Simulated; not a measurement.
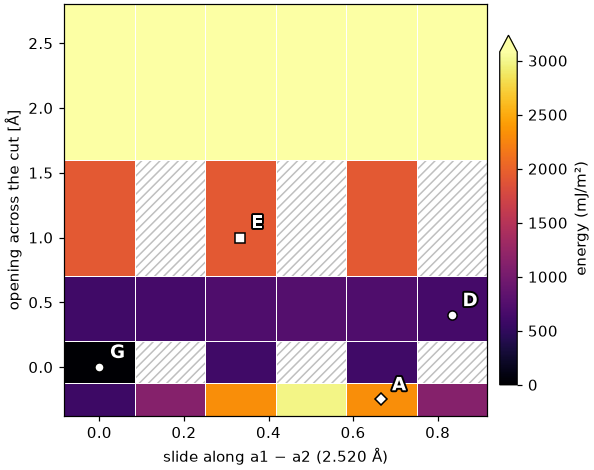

Cu (P6_3/mmc, No. 194; 8 atoms in the cell). 
- Rigid slide and opening across a plane, one cut a cell; the plane is (0 0 1) of the conventional cell.
- Coordinates scanned: (1) slide along a1 − a2 (2.520 Å); (2) opening across the cut.
- Nothing is relaxed (rigid halves).
- Grid: 6 × 5 points; 16 points were computed and 8 follow by symmetry. At 6 points there is no value.
- Points are written as (first, second).
- All energies are given in mJ/m² relative to the lowest grid point.
- Computed with DFT PBEsol, scalar-relativistic, plane waves, PAW. Settings: cutoff 520 eV, k-mesh 17×17×3 in the order of the run's cell vectors, gaussian smearing 0.15 eV, no spin polarisation.

The picture shows one coloured cell a grid point, one colour for all values above the top of the scale, hatched blanks where no value was computed, lettered points.

Question: Is A the lowest point of the computed grid?

Answer: No. A lies 2321 mJ/m² above the lowest grid point, which is at (0.000, 0.00 Å).

Question: Rank the lettered points by energy, lowest first.

Answer: G (0 mJ/m²), D (642 mJ/m²), E (1925 mJ/m²), A (2321 mJ/m²).

PAW datasets: the set soft_1.

Timing: the run behind this (8 atoms in its input) took 29 min of wall time on 4 threads of AMD EPYC 7R43 (Zen 3). The command was `dft run input.yaml --threads 4 --pin off --max-ram 8192MiB --backend cpu --events-out ev --progress --plain --runs-dir out`. The host was shared, so the time is rough. The program was a development build.
